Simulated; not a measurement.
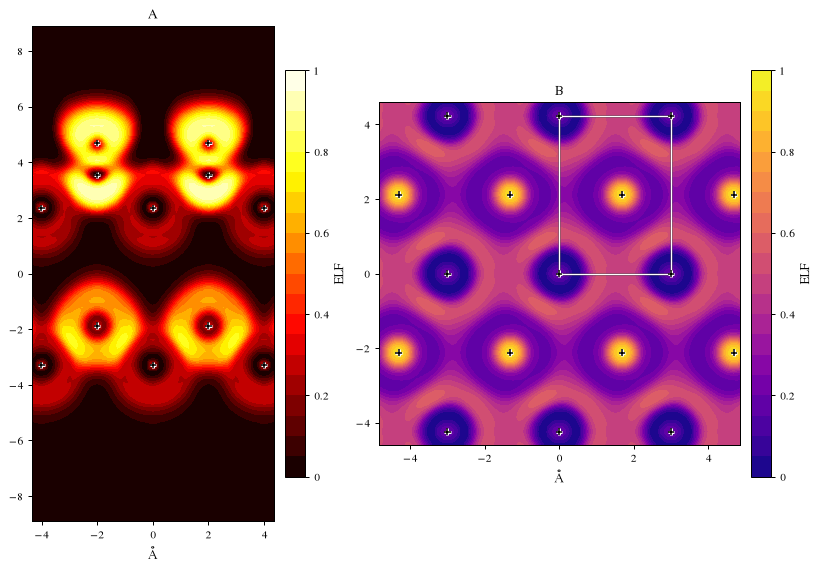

The electron localisation function of 2 systems, each on a plane through atoms (crosses mark nuclei in the plane).

Method: DFT PBEsol, scalar-relativistic, plane waves, PAW.

System 1: Ga$_{3}$As$_{3}$CO (slab), the (100) plane of the calculation cell, a cut from vacuum to vacuum. Relaxed with some atoms or directions held in place (force components of up to 0.4 eV/Å remain).

```cif
data_structure
_symmetry_space_group_name_H-M 'P 1'
_symmetry_Int_Tables_number 1
_cell_length_a 4.0010
_cell_length_b 4.0010
_cell_length_c 27.2228
_cell_angle_alpha 90.000
_cell_angle_beta 90.000
_cell_angle_gamma 90.000
_cell_volume 435.78
loop_
_atom_site_label
_atom_site_type_symbol
_atom_site_fract_x
_atom_site_fract_y
_atom_site_fract_z
_atom_site_occupancy
As1 As 0.00000 0.50000 0.31224 1
Ga1 Ga 0.50000 0.50000 0.36420 1
As2 As 0.50000 0.00000 0.41616 1
Ga2 Ga 0.00000 0.00000 0.46684 1
As3 As 0.00000 0.50000 0.52033 1
Ga3 Ga 0.50000 0.50000 0.57177 1
C1 C 0.50000 0.00000 0.61460 1
O1 O 0.50000 0.00000 0.65754 1
```

System 2: AlCu, the (110) plane of the conventional cell. Space group P4mm; a structure from a database of computed crystals, not necessarily the ambient phase; changed on purpose from its base cell (all Al atoms moved +0.188 Å, as atom 1 towards its neighbour atom 1 (Al) at 2.998 A); not relaxed (largest force 0.7 eV/Å); computed pressure about −3 GPa in this cell; computed without spin polarisation.

**Which map belongs to which system?**

Panel A is system 1, Ga$_{3}$As$_{3}$CO: the plane holds Ga, As, C and O. C–O (1.17 Å): the ELF peaks at about 0.85 between the atoms. Panel B is system 2, AlCu: the plane holds Al and Cu. Al–Cu (2.49 Å): the ELF is about 0.45 at the midpoint.

Wall time of the runs: PBEsol single point (2 atoms), 22 s on one thread of Intel Xeon Platinum 8259CL (Skylake/Cascade Lake); PBEsol relaxation (8 atoms), 2.1 min on 2 threads of AMD EPYC 7R43 (Zen 3). Launch command of the longer: `dft run input.yaml --threads 2 --pin off --max-ram 5120MiB --backend cpu --events-out ev --progress --plain --runs-dir out`. The times give a sense of scale, and aren't a controlled comparison. The hosts were shared, and the program was a development build.
